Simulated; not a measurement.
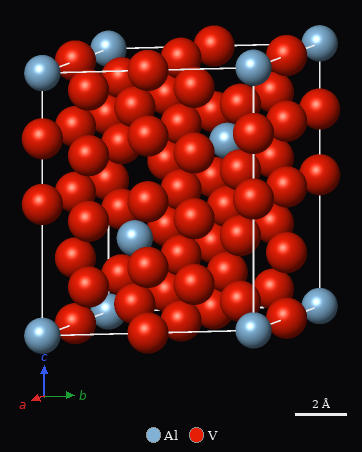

A defect cell of composition AlV₁₄, before the relaxation. The picture is a spheres-only view of the conventional cell (3 times the calculation's cell), seen slightly off an axis. Lengths and directions refer to the drawn axes.

Case: Al on a V site beside a V vacancy, charge +0, atoms relaxed.

Theory: DFT PBE, scalar-relativistic, plane waves, PAW.

The input:
```yaml
crystal:
  lattice:
    - [5.9943502986, 0.0, 0.0]
    - [0.0, 5.9943502986, 0.0]
    - [0.0, 0.0, 5.9943502986]
  atoms:
    - { symbol: Al, position: [0.0, 0.0, 0.0] }
    - { symbol: V, position: [0.5, 0.0, 0.0] }
    - { symbol: V, position: [0.0, 0.5, 0.0] }
    - { symbol: V, position: [0.0, 0.0, 0.5] }
    - { symbol: V, position: [0.5, 0.5, 0.0] }
    - { symbol: V, position: [0.5, 0.0, 0.5] }
    - { symbol: V, position: [0.75, 0.25, 0.25] }
    - { symbol: V, position: [0.0, 0.5, 0.5] }
    - { symbol: V, position: [0.25, 0.75, 0.25] }
    - { symbol: V, position: [0.25, 0.25, 0.75] }
    - { symbol: V, position: [0.5, 0.5, 0.5] }
    - { symbol: V, position: [0.75, 0.75, 0.25] }
    - { symbol: V, position: [0.75, 0.25, 0.75] }
    - { symbol: V, position: [0.25, 0.75, 0.75] }
    - { symbol: V, position: [0.75, 0.75, 0.75] }
basis:
  ecutwfc: 420
  xc_grid: 2
kpoints:
  mp_grid: { grid: [4, 4, 4], shift: [0.5, 0.5, 0.5] }
hamiltonian:
  xc: pbe
scf:
  occupations: { method: gaussian, width: 0.1 }
output:
  forces: true
  stress: false
  eigenvalues: true
  write_density: true
  write_potential: true
  elf: true
  volumetric_format: npy
relax:
  adjacent_minimum: "off"
  f_tol: 0.02
  max_steps: 60
```

Launched with:
```bash
dft run input.yaml --threads 4 --pin off --max-ram 8192MiB --backend cpu --events-out ev --progress --plain --runs-dir out
```

### Predict the outcome.

The energy falls by 0.186 eV per cell of the calculation in 4 geometry steps. Largest force component: 0.48 eV/Å at the start, 0.0092 eV/Å at the end. The largest moves, 0.10 Å, are those of Al1 and V11. Al1 goes along +c. By element the largest moves are Al 0.10 Å, V 0.10 Å. The cell stays as it was. Near-neighbour distances that change, for instance: Al1–V15 2.596 → 2.705 Å, V10–V11 2.596 → 2.496 Å, V11–V15 2.596 → 2.690 Å, Al1–V12 2.596 → 2.680 Å. Cost: 55 s on 4 threads of Intel(R) Xeon(R) Processor @ 2.70GHz, on a shared host, peak memory 0.86 GiB.

After the run, drawn alike:

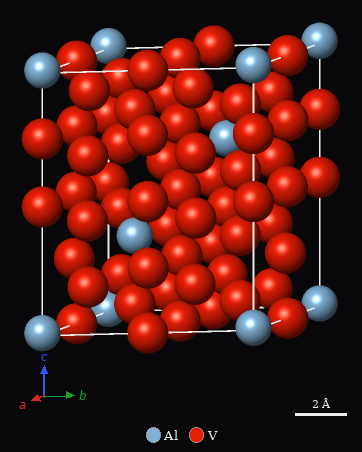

Limits of the set-up: the periodic images lie only 6.0 Å apart, so the values are limited by the cell's size.
